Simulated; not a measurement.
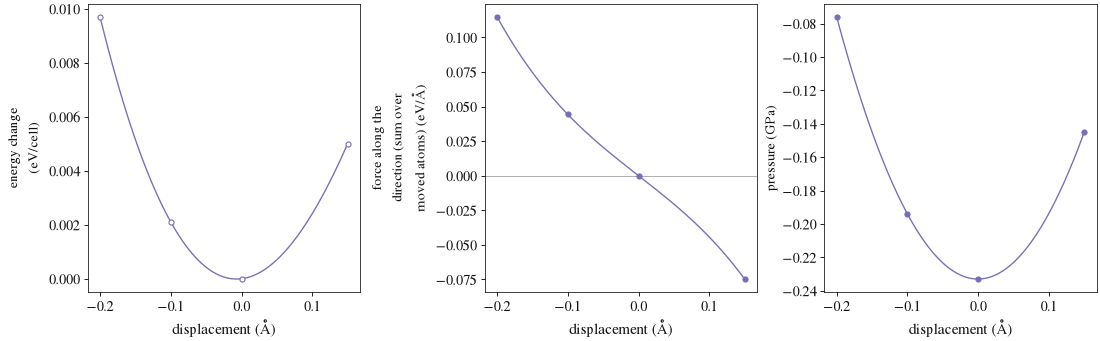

The picture above shows the energy change, force along the direction (sum over moved atoms) and pressure against displacement for SnTe, space group Pm-3m (No. 221).

Starting cell:
```
CELL_PARAMETERS angstrom
-3.82589 3.82589 3.82589
3.82589 -3.82589 3.82589
3.82589 3.82589 -3.82589
ATOMIC_POSITIONS crystal
Sn 0.00000 0.50000 0.50000
Sn 0.50000 0.00000 0.50000
Sn 0.50000 0.50000 0.00000
Sn 0.00000 0.00000 0.00000
Te 0.50000 0.50000 0.50000
Te 0.00000 0.00000 0.50000
Te 0.00000 0.50000 0.00000
Te 0.50000 0.00000 0.00000
```

Method: one atom of a crystal moved along a line, all else fixed, by plane-wave density functional theory with PAW datasets, free energies less that of the undisturbed cell, pressure positive in compression; scalar-relativistic. Level: PBE with D3(BJ), no spin polarisation.

- wave cutoff: 420 eV
- k mesh: 12×12×12
- occupations: Gaussian
- smearing width: 0.15 eV
- k shift: (0, 0, 0) (mesh steps)
- start: relaxed
- moved atom: 1
- direction: (0, 0, −1) (Cartesian unit vector)

### Is the starting structure at a minimum along this coordinate?

Yes: the energy rises on both sides of the starting structure, which is therefore a minimum along this path.

### How does the force along the direction (sum over moved atoms) vary with displacement?

It falls from 0.1148 eV/Å at displacement −0.20 Å to −0.0747 eV/Å at 0.15 Å, and changes sign near 0.00 Å.

### What does the pressure do across the range?

It goes from −0.076 GPa at displacement −0.20 Å to −0.145 GPa at 0.15 Å, not monotonically, with a low of −0.233 GPa at 0.00 Å.

Timing: 4 of the runs behind this (PBE+D3(BJ) single point; inputs of 8 atoms) needed 66 s to 3.9 min of wall time each, on one thread of Arm Neoverse V1. Launch command: `dft run input.yaml --threads 1 --pin off --max-ram 2560MiB --backend cpu --events-out ev --progress --plain --runs-dir out`. The hosts were shared, and the program was a development build.
